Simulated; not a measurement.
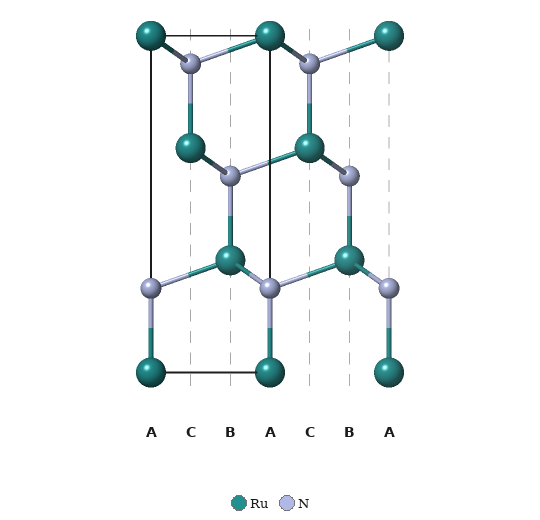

The picture looks along a close-packed row of the hexagonal mesh; [111] points upwards. The dashed lines mark the three columns A (0, 0), B (1/3, 2/3) and C (2/3, 1/3). The box is the hexagonal cell of the face-centred cubic lattice. The sequence starts with the first layer at or above the cell's origin.

The compound is RuN (space group F-43m, No. 216), taken as the end point of a relaxation with DFT PBE, scalar-relativistic, plane waves, PAW.

Question: List the layers of one repeat.

Answer: Ru(A) – N(A) – Ru(B) – N(B) – Ru(C) – N(C) (six layers in 7.88 Å).

Question: How are the N layers alone stacked?

Answer: N layers alone: ABC, the cubic close-packed type.

Question: Which positions between or in the N layers do the other atoms fill?

Answer: Ru: three tetrahedral sites, counted in one hexagonal cell.

Question: What short polytype symbol fits?

Answer: Polytype symbol 3C, the symbol of a tetrahedral polytype (number of double layers in the repeat and lattice).

Time and hardware: a run of the PBE cell relaxation behind this (2 atoms in its input) took 23 s of wall time on one thread of Arm Neoverse V1. Launch command: `dft run input.yaml --threads 1 --pin off --max-ram 2560MiB --backend cpu --events-out ev --progress --plain --runs-dir out`. The host was shared, and the program was a development build.
